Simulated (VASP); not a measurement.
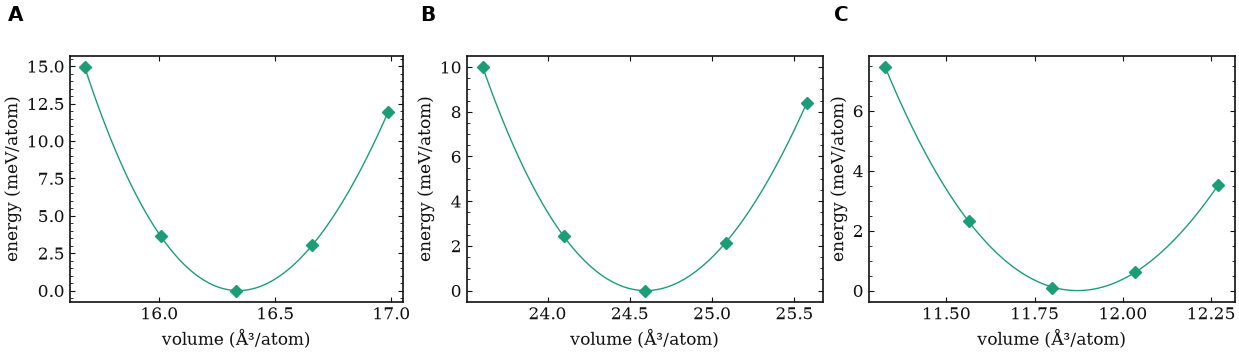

Each panel shows the energy against volume for one of these solids: AgAu, R-3m (No. 166); KMgF₃, Pm-3m (No. 221); SnSe₂, P-3m1 (No. 164).

Computed with VASP 6.6.1: plane-wave DFT, no spin polarisation; energies at scaled volumes of the given cell, shape and fractions fixed, counted from the fit's minimum, third-order Birch-Murnaghan fit. Level: LDA.

Match the panels to the solids.

Answer. A is AgAu (energy from 0.00 meV/atom to 14.92 meV/atom, V0 16.34 Å³/atom, B0 163 GPa); B is SnSe₂ (energy from 0.00 meV/atom to 9.99 meV/atom, V0 24.6 Å³/atom, B0 74.4 GPa); C is KMgF₃ (energy from 0.10 meV/atom to 7.45 meV/atom, V0 11.87 Å³/atom, B0 88.8 GPa).

For AgAu, limits of the calculation: spin-orbit coupling left out, heavy elements; the atomic fractions, and in a volume scan the shape, are frozen while scaling, which makes layered, chain and framework solids too stiff.

For SnSe₂, limits of the calculation: the atomic fractions, and in a volume scan the shape, are frozen while scaling, which makes layered, chain and framework solids too stiff.

Timing: 18 timed runs behind this (LDA equation of state; inputs of 2 to 5 atoms) took 10 s to 8.3 min of wall time each (median 29 s), on 1 to 2 MPI ranks of AMD EPYC 7R13 (Zen 3) or Intel Xeon Platinum 8488C (Sapphire Rapids). Launch command of the longest: `mpirun -np 1 vasp_std > vasp.out`. The hosts were shared, so the times are rough.
